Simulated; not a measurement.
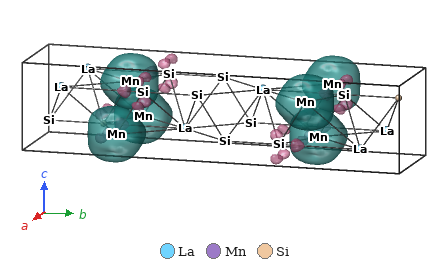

The picture shows: LaMnSi₂. Isosurfaces of the magnetisation density (up minus down) at +0.02 (teal) and −0.02 e/Å³ (pink), seen slightly off an axis. Sticks mark near contacts.

Space group Cmcm; spin-polarised.

All numbers below come from DFT PBEsol, scalar-relativistic, plane waves, PAW.

In a PAW calculation such maps are meaningful between the atoms, not at the nuclei.

Where is the spin, and how is it ordered?

The largest spin moments sit on Mn: +1.8 μB (×4) in one cell of 16 atoms, with smaller moments on other sites: Si (up to −0.06 μB): parallel moments (a ferromagnetic arrangement) in this solution. The cell of the calculation (8 atoms) carries 3.6 μB of net spin moment.

The PBEsol cell relaxation behind this (8 atoms in its input) took 75 s on 8 threads of Intel Xeon Platinum 8375C (Ice Lake), with a peak memory of 1.4 GiB. The host was shared, so the time is rough. The program was a development build.
